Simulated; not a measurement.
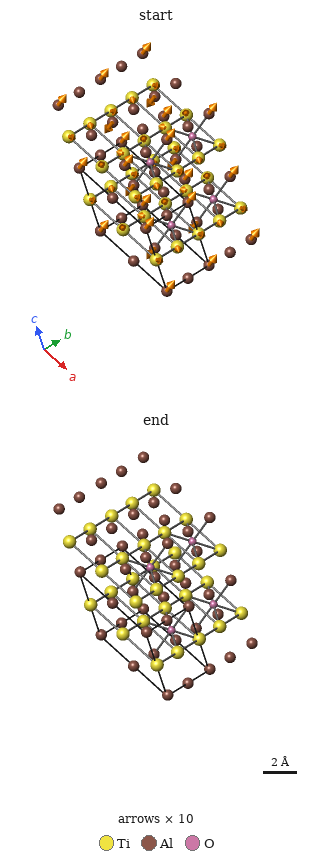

The structure of a defect cell of composition Ti₄Al₄O before (top) and after (bottom) a relaxation, at one scale. The orange arrows give the displacements, magnified 10 times.

A ball-and-stick model of the cell of the calculation, repeated 1 × 2 × 2 with one cell outlined, seen slightly off an axis.

Case: O interstitial, charge +0, atoms relaxed at the host's cell.

The calculation used DFT PBE, scalar-relativistic, plane waves, PAW.

Input file:
```yaml
crystal:
  lattice:
    - [-5.6432814777, 0.0, 0.0]
    - [0.0, 5.6432814777, 0.0]
    - [2.8216407389, -2.8216407389, -4.0782742132]
  atoms:
    - { symbol: Ti, position: [0.0, 0.0, 0.5] }
    - { symbol: Ti, position: [0.0, 0.5, 0.5] }
    - { symbol: Ti, position: [0.5, 0.0, 0.5] }
    - { symbol: Ti, position: [0.5, 0.5, 0.5] }
    - { symbol: Al, position: [0.0, 0.5, 0.0] }
    - { symbol: Al, position: [0.0, 0.0, 0.0] }
    - { symbol: Al, position: [0.5, 0.5, 0.0] }
    - { symbol: Al, position: [0.5, 0.0, 0.0] }
    - { symbol: O, position: [0.75, 0.75, 0.5] }
basis:
  ecutwfc: 420
  xc_grid: 2
kpoints:
  mp_grid: { grid: [7, 7, 7], shift: [0.0, 0.0, 0.0] }
hamiltonian:
  xc: pbe
scf:
  occupations: { method: gaussian, width: 0.1 }
output:
  forces: true
  stress: false
  eigenvalues: true
  write_density: true
  write_potential: true
  elf: true
  volumetric_format: npy
relax:
  adjacent_minimum: "off"
  f_tol: 0.025
  max_steps: 45
```

Command:
```bash
dft run input.yaml --threads 4 --pin off --max-ram 10240MiB --backend cpu --events-out ev --progress --plain --runs-dir out
```

Q: Describe what moved and what it gained.

A: Over 3 geometry steps the energy falls by 0.279 eV per cell of the calculation. Largest force component: 1.4 eV/Å at the start, 0.0081 eV/Å at the end. The largest moves, 0.10 Å, are those of Al6 and Al7. Al6 goes along [1 1 2]. Largest moves by element: Al 0.10 Å, Ti 0.05 Å. O stays in place. The cell doesn't change. Near-neighbour distances that change, for instance: Ti1–Al6 2.853 → 2.744 Å, Al6–O9 2.039 → 2.139 Å, Ti1–Ti2 2.822 → 2.897 Å, Ti1–Ti2 (another image) 2.822 → 2.747 Å. Cost: 21 s on 4 threads of Intel(R) Xeon(R) Processor @ 2.70GHz (shared host), peak memory 0.62 GiB.

Limits of the set-up: the periodic images lie only 5.6 Å apart, so the values are limited by the cell's size.
